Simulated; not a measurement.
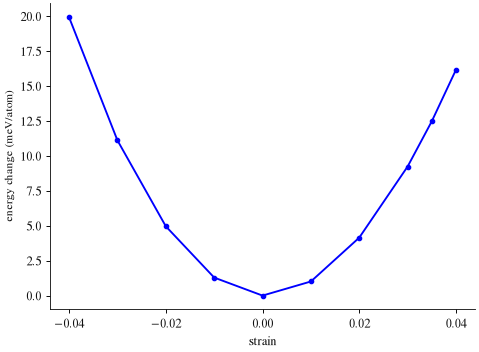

Figure. Energy change against strain for P, space group R-3m (No. 166).

The energy rises on both sides of the starting structure, which is therefore the lowest of these points. The energy change is 19.92 meV/atom at strain −0.040 and 16.17 meV/atom at 0.040; the lowest computed point is at strain 0.000 (0.00 meV/atom). The slope of stress against strain at the start, which at zero pressure is the clamped-ion constant C11, is 261 GPa. The tensile stress at start is −0.132 GPa.

Computed with an electronic-structure code: homogeneous strain of a crystal along one Voigt pattern with engineering shear, fractional coordinates fixed, by plane-wave density functional theory with PAW datasets, free energies less that of the undisturbed cell; scalar-relativistic. Level: PBEsol with D3(BJ), no spin polarisation.

- wave cutoff: 420 eV
- k mesh: 24×24×24
- occupations: Gaussian
- smearing width: 0.15 eV
- k shift: (0, 0, 0) (mesh steps)
- start: relaxed
- strain pattern: (1, 0, 0, 0, 0, 0) (xx yy zz yz xz xy with engineering shear)

Starting cell:
```
CELL_PARAMETERS angstrom
1.69670 0.97959 2.77752
-1.69670 0.97959 2.77752
0.00000 -1.95918 2.77752
ATOMIC_POSITIONS crystal
P 0.24129 0.24129 0.24129
P 0.75871 0.75871 0.75871
```

Cost: 10 of the runs behind this (PBEsol+D3(BJ) single point; inputs of 2 atoms) needed 7.2 to 28 s of wall time each (median 20 s), on one thread of AMD EPYC 9R45 (Zen 5). Launch command: `dft run input.yaml --threads 1 --pin off --max-ram 2560MiB --backend cpu --events-out ev --progress --plain --runs-dir out`. The hosts were shared with other jobs. The program was a development build.
